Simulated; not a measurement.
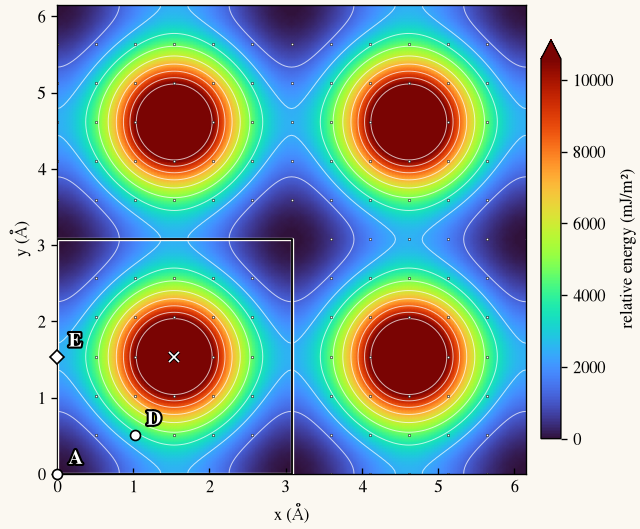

HfCo (Pm-3m, No. 221; 6 atoms in the cell). 
- Gamma surface: rigid slide across a plane, one fault a cell; the plane is (1 0 0) of the conventional cell, and the faces at the cut hold Co and Hf.
- Places are given modulo a cell vector. The map is drawn in real space over the plane of the slide.
- Nothing is relaxed (rigid halves, spacing across the cut fixed).
- The scan uses a 6 × 6 grid; 9 points were computed and 26 follow by symmetry. At 1 point there is no value (left out of the scan, as a rule where atoms come close).
- Energies: mJ/m², counted from the lowest grid point.
- The runs have no spin polarisation; a magnetic state may lie lower.
- Theory: DFT LDA, scalar-relativistic, plane waves, PAW. Settings: cutoff 520 eV, k-mesh 14×14×5 in the order of the run's cell vectors, gaussian smearing 0.15 eV, no spin polarisation.

In the figure: a smooth colour map with a few white contour lines, crosses at grid points without a value, dots at the grid points, the outline of one cell of the 2 × 2 shown, one colour for all values above the top of the scale, lettered points. Between grid points the surface is interpolated.

### Is A the lowest point of the computed grid?

Yes. A, at (0/6, 0/6) of the cell vectors, has the lowest energy of the grid.

### What kind of point is each of A, D, E: minimum, saddle, maximum or slope?

A: minimum; D: on a slope; E: saddle point. (In these two coordinates alone; a stationary point may lie a little off the grid point.)

### Rank the lettered points by energy, lowest first.

A (0 mJ/m²), E (2502 mJ/m²), D (3363 mJ/m²).

Cost: the run behind this (6 atoms in its input) took 27 min of wall time on 4 threads of Arm Neoverse N1. Launch command: `dft run input.yaml --threads 4 --pin off --max-ram 8192MiB --backend cpu --events-out ev --progress --plain --runs-dir out`. The host was shared, so the time is rough. The program was a development build.
